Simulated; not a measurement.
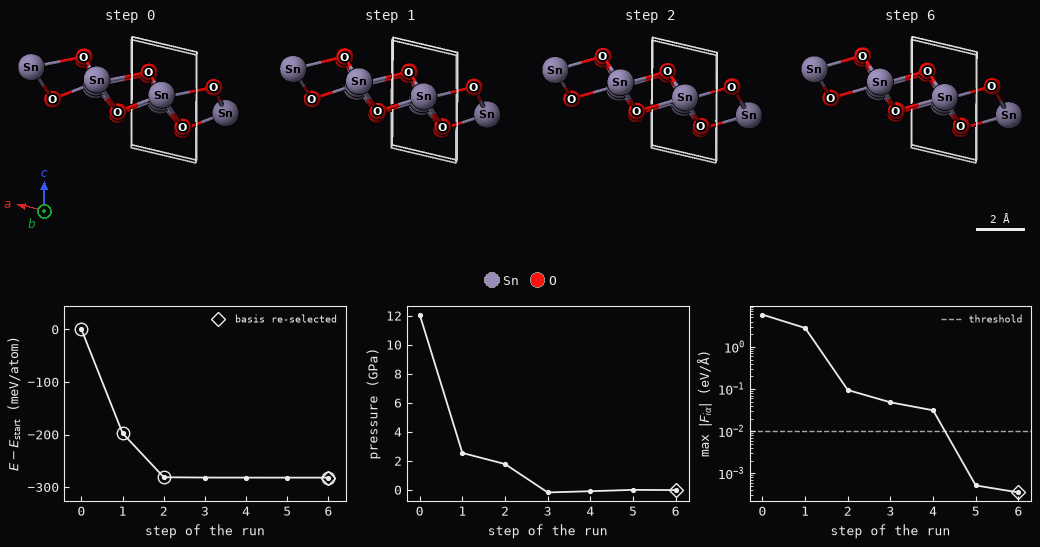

Frames of a relaxation of crystalline SnO2 (set up in P1), marked on the history of the run. Style: ball-and-stick. Shown: the cell of the calculation, reduced to other axes, repeated 2 × 1 × 1 with one cell outlined, from a free direction. Lengths and directions refer to the drawn axes.

Computed with DFT r2SCAN, scalar-relativistic, plane waves, PAW.

Input file:
```yaml
crystal:
  lattice:
    - [1.604820443, 0.9265435148, 4.3549526392]
    - [-1.604820443, 0.9265435148, 4.3549526392]
    - [0.0, -1.8530870296, 4.3549526392]
  atoms:
    - { symbol: Sn, position: [0.5685952184, 0.4500381765, 0.4939126828] }
    - { symbol: O, position: [0.2069488529, 0.2662273739, 0.2442901207] }
    - { symbol: O, position: [0.7244559287, 0.7837344497, 0.7617971965] }
basis:
  ecutwfc: 500
kpoints:
  mp_grid: { grid: [12, 12, 12] }
hamiltonian:
  xc: r2scan
scf:
  occupations: { method: gaussian, width: 0.05 }
output:
  forces: true
  stress: true
  eigenvalues: true
relax:
  adjacent_minimum: "off"
  f_tol: 0.01
  max_steps: 80
  cell: { stress_tol: 0.1 }
```

Command:
```bash
dft run input.yaml --threads 2 --pin off --max-ram 5120MiB --backend cpu --events-out ev --progress --plain --runs-dir out
```

### Describe the path.

The largest move relative to the cell is that of Sn1, 0.20 Å roughly along [−3 0 −1]. By element the largest moves are Sn 0.20 Å, O 0.10 Å. The drawn cell changes as follows: a = b unchanged at 3.210 Å, c 4.733 → 4.735 Å (0.0 %); the volume changes by +0.1 %. Among the contacts that change: Sn1–O3 2.372 → 2.094 Å, Sn1–O2 1.822 → 2.094 Å, Sn1–O2 (another image) 2.269 → 2.094 Å, Sn1–O3 (another image) 1.948 → 2.094 Å. Among the angles between lasting bonds that change: O2–Sn1–O3 163.7° → 180.0°, O2–Sn1–O3 166.2° → 180.0°, O2–Sn1–O3 90.9° → 79.9°. The space group (tolerance 0.01 Å) goes from P1 (No. 1) to R-3m (No. 166). After 5 accepted moves (6 points after the start) the energy has fallen by 282 meV per atom. Largest force component: 5.8 eV/Å at the start, 0.00035 eV/Å at the end. Pressure: 12.08 GPa at the start and −0.01 GPa at the end. At 1 point the geometry stayed and the basis and grid were re-selected for the new cell (energy shift of less than 0.05 meV per atom at most each time). The run took 2.8 min on 2 threads of Intel(R) Xeon(R) 6975P-C (Granite Rapids), with other jobs on the host, peak memory 1.2 GiB. Energy changes below include the shifts from bases selected anew. From step 0 to 1: Sn1 moves most (0.09 Å), volume +0.3 %, energy −198 meV per atom. From step 1 to 2: Sn1 moves most (0.12 Å), volume −1.2 %, energy −83.6 meV per atom. From step 2 to 6: volume +1.0 %, energy −0.7 meV per atom.
